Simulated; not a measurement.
```
Cr C
1.0
    -4.93303   -4.27213    0.00000
     1.23326   -6.40820    0.00000
    -1.23326   -3.56011    8.57567
Cr C
1 27
Direct
  0.85704 0.99990 0.57172
  0.94830 0.51857 0.72258
  0.51955 0.80514 0.72509
  0.66228 0.37879 0.72509
  0.23593 0.66240 0.72509
  0.37571 0.23911 0.72258
  0.09626 0.09116 0.72258
  0.46889 0.61174 0.73619
  0.61396 0.20902 0.69933
  0.18493 0.47330 0.72553
  0.33045 0.04481 0.72553
  0.90196 0.32779 0.72553
  0.06616 0.90626 0.69933
  0.76341 0.75682 0.69933
  0.94848 0.09133 0.29743
  0.09406 0.66461 0.28956
  0.66458 0.95086 0.29014
  0.80800 0.52299 0.29014
  0.38013 0.80744 0.29014
  0.52176 0.38034 0.28956
  0.23748 0.23691 0.28956
  0.61792 0.76078 0.28908
  0.75799 0.33221 0.29392
  0.33226 0.61778 0.28903
  0.47492 0.18950 0.28903
  0.04664 0.47511 0.28903
  0.18935 0.04445 0.29392
  0.90160 0.90084 0.29392
```

Spin-polarised.

Computed with DFT PBE, scalar-relativistic, plane waves, PAW.

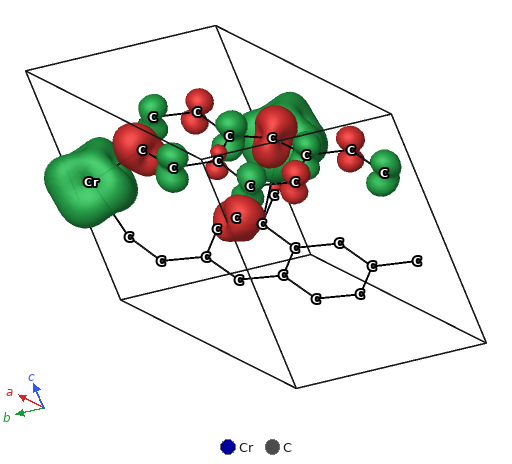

CrC27 (cell with a defect). Isosurfaces of the spin density at +0.02 (green) and −0.02 e/Å³ (red), seen at an oblique angle. Sticks mark near contacts.

Question: Which atoms carry the moments, and with what signs?

Answer: The spin density sits on Cr: +1.6 μB in one cell of 28 atoms, with smaller moments on other sites: C (up to −0.06 μB): a single local moment. The cell of the calculation (28 atoms) carries 2.0 μB of net spin moment.

The PBE relaxation behind this (28 atoms in its input) needed 17 min of wall time on 4 threads of Intel Xeon Platinum 8488C (Sapphire Rapids), with a peak memory of 1.7 GiB. The command was `dft run input.yaml --threads 4 --pin off --max-ram 10240MiB --backend cpu --events-out ev --progress --plain --runs-dir out`. The host was shared with other jobs. The program was a development build.
